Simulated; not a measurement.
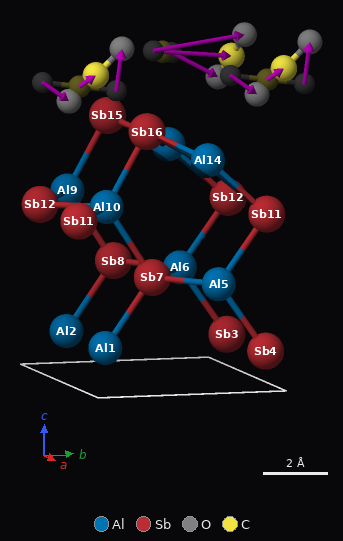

A constrained relaxation of a slab of composition Al$_{4}$Sb$_{4}$CO$_{2}$ (cut from the F-43m phase). The starting structure is drawn faded, the final one solid; purple arrows show the displacements, at their true length.

Style: ball-and-stick. Shown: the cell of the calculation, outlined in the plane, without the vacuum (origin shifted), slightly off an axis.

Case: 2 CO2 a cell, tilted, over a hollow Sb-Al-Sb site. The slab is the (1 1 0) face of AlSb with CO2 on it. 8 atoms are held fixed.

Theory: DFT PBE+D3(BJ), scalar-relativistic, plane waves, PAW. Settings: plane-wave cutoff 420 eV; k-point mesh 2 × 3 × 1; occupations gaussian; smearing width 0.05 eV; no spin polarisation; dipole correction; atoms relaxed in a fixed cell; force threshold 0.04 eV/Å; at most 100 steps.

> What did the optimiser do to the structure, and how much energy did it gain?

The largest move is that of an O atom, 3.16 Å within the plane. Largest moves by element: O 3.16 Å, C 2.35 Å, Al 0.13 Å, Sb 0.03 Å. The cell stays as it was. Near-neighbour distances that change, for instance: C–O 1.237 → 1.165 Å, Al–Sb 2.682 → 2.672 Å, Al–Sb 2.651 → 2.658 Å. Bond angles that change, for instance: Al–Sb–Al 93.2° → 96.5°, Al–Sb–Al 88.5° → 91.5°, Al–Sb–Al 93.2° → 95.8°. After 30 accepted moves (31 points after the start) the energy has fallen by 2.051 eV per cell of the calculation. Largest force component: 5.7 eV/Å at the start, 0.01 eV/Å at the end. The line search rejected the trial step at point 10 of the run, counted from 0. The forces were under the threshold at step 28, but the run went on from there. The run may lie on a higher electronic state than the lowest, so the end point isn't shown to be the ground-state structure. Cost: 12 min on 4 threads of Arm Neoverse V2 (shared host), peak memory 2.6 GiB.

Limits of the set-up: the periodic images lie only 6.1 Å apart, so the values are limited by the cell's size.
